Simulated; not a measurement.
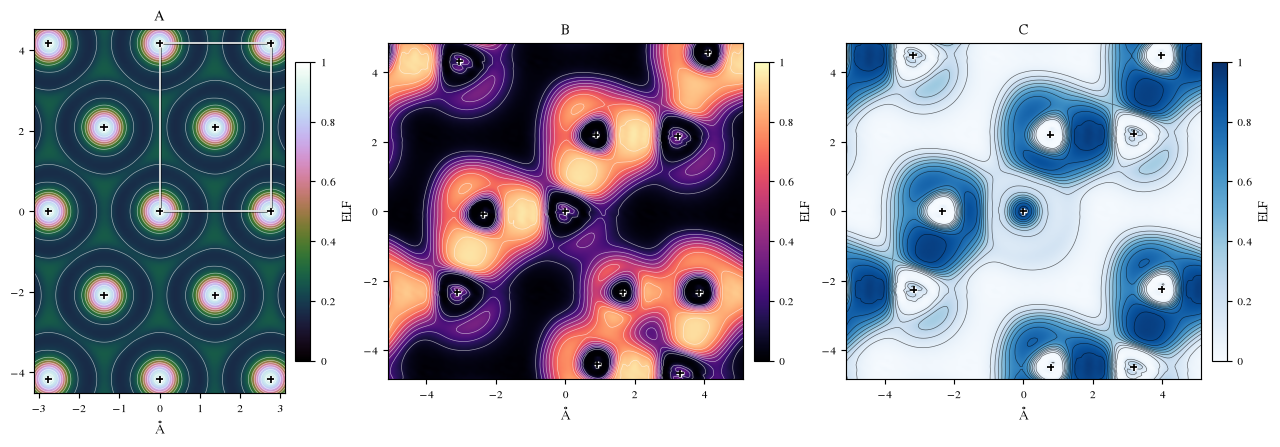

The ELF of 3 systems, each on a plane through atoms (crosses mark nuclei in the plane).

All numbers below come from an electronic-structure code, DFT PBE, scalar-relativistic, plane waves, PAW.

System 1: Al₁₆BP₁₆ (cell charge +2, with a compensating background) (cell with a defect), the (11̄0) plane of the calculation cell. Spin-polarised.

```xyz
33
Lattice="5.5073 5.5073 5.5073 -5.5073 5.5073 -5.5073 -5.5073 -5.5073 5.5073" Properties=species:S:1:pos:R:3 pbc="T T T"
Al   -5.3990    2.7537    2.7537
Al   -0.0022    5.5095   -0.0022
Al   -2.7537    2.7537    5.5073
Al   -0.1084    2.7537    2.7537
Al    2.7537    5.6157    2.7537
Al   -5.5073   -2.7537    2.7537
Al   -0.0022   -0.0022    5.5095
Al    2.7537    2.7537    5.6157
Al    0.0022    0.0022    0.0022
Al   -2.7537   -2.7537    5.3990
Al   -2.7537    5.5073    2.7537
Al   -5.5073    2.7537   -2.7537
Al   -2.7537    5.3990   -2.7537
Al    0.0022    5.5051    5.5051
Al   -2.7537    2.7537    0.0000
Al   -2.7537    0.0000    2.7537
P     4.0245    4.0245    4.0245
P    -1.3524    6.8597    1.4019
P     1.3524    9.6127    1.3524
P    -1.4019    4.1550    4.1550
P    -4.1550    1.4019   -1.3524
P    -1.3524    4.1054   -1.3524
P    -1.3524    1.4019    6.8597
P    -4.1550   -1.3524    1.4019
P    -1.4019    1.3524    1.3524
P     1.4829    4.0245    1.4829
P     1.3524    1.3524    9.6127
P    -1.3524   -1.3524    4.1054
P     1.4829    1.4829    4.0245
P    -6.9902    1.4829    1.4829
P    -4.1054    4.1550    1.3524
P    -4.1054    1.3524    4.1550
B     2.7537    2.7537    2.7537
```

System 2: Al₁₅CuP₁₆ (cell charge +1, with a compensating background) (cell with a defect), the (011̄) plane of the calculation cell. Spin-polarised.

```cif
data_structure
_symmetry_space_group_name_H-M 'P 1'
_symmetry_Int_Tables_number 1
_cell_length_a 9.5390
_cell_length_b 9.5390
_cell_length_c 9.5390
_cell_angle_alpha 109.471
_cell_angle_beta 109.471
_cell_angle_gamma 109.471
_cell_volume 668.17
loop_
_atom_site_label
_atom_site_type_symbol
_atom_site_fract_x
_atom_site_fract_y
_atom_site_fract_z
_atom_site_occupancy
Cu1 Cu 0.50000 0.75000 0.75000 1
Al1 Al 0.50000 0.50214 0.00071 1
Al2 Al 0.75071 0.50214 0.75000 1
Al3 Al 0.50000 0.25000 0.25000 1
Al4 Al 0.74786 0.24857 0.99786 1
Al5 Al 0.00000 0.25000 0.75000 1
Al6 Al 0.50000 0.00071 0.50214 1
Al7 Al 0.74786 0.99786 0.24857 1
Al8 Al 0.99857 0.99786 0.99786 1
Al9 Al 0.25214 0.00071 0.75000 1
Al10 Al 0.75071 0.75000 0.50214 1
Al11 Al 0.00000 0.75000 0.25000 1
Al12 Al 0.25214 0.75000 0.00071 1
Al13 Al 0.00143 0.49929 0.49929 1
Al14 Al 0.24929 0.49929 0.25143 1
Al15 Al 0.24929 0.25143 0.49929 1
P1 P 0.74479 0.99479 0.99479 1
P2 P 0.74977 0.75000 0.25042 1
P3 P 0.00042 0.75000 0.99977 1
P4 P 0.75065 0.50023 0.50023 1
P5 P 0.99958 0.49935 0.24958 1
P6 P 0.25023 0.50023 0.00065 1
P7 P 0.74977 0.25042 0.75000 1
P8 P 0.99958 0.24958 0.49935 1
P9 P 0.24935 0.24958 0.24958 1
P10 P 0.50000 0.25042 0.99977 1
P11 P 0.00042 0.99977 0.75000 1
P12 P 0.25023 0.00065 0.50023 1
P13 P 0.50000 0.99977 0.25042 1
P14 P 0.25521 0.75000 0.75000 1
P15 P 0.50000 0.75000 0.50521 1
P16 P 0.50000 0.50521 0.75000 1
```

System 3: Cu, the (11̄0) plane of the conventional cell. Space group I4/mmm; a structure from a database of computed crystals, not necessarily the ambient phase; computed without spin polarisation.

Which map belongs to which system?

Answer. Panel A is system 3, Cu: the plane holds Cu. Cu–Cu (2.50 Å): the ELF is about 0.20 at the midpoint: no shared electron pair shows on this line. Panel B is system 1, Al₁₆BP₁₆: the plane holds Al, P and B. B–P (2.20 Å): the ELF peaks at about 0.85 between the atoms. Panel C is system 2, Al₁₅CuP₁₆: the plane holds Cu, Al and P. Cu–P (2.34 Å): the ELF peaks at about 0.85 in the valence shell of P, 0.8 Å from its nucleus, and is about 0.55 at the midpoint.

Wall time of the runs: PBE relaxation (2 runs, 32 to 33 atoms), 26 to 37 s each on 4 threads of Intel Xeon Platinum 8488C (Sapphire Rapids); PBE cell relaxation, 54 s on one thread of Arm Neoverse V2. Launch command of the longest: `dft run input.yaml --threads 1 --pin off --max-ram 2560MiB --backend cpu --events-out ev --progress --plain --runs-dir out`. Each time covers all that its run computed. The hosts were shared, so the times are rough. The program was a development build.
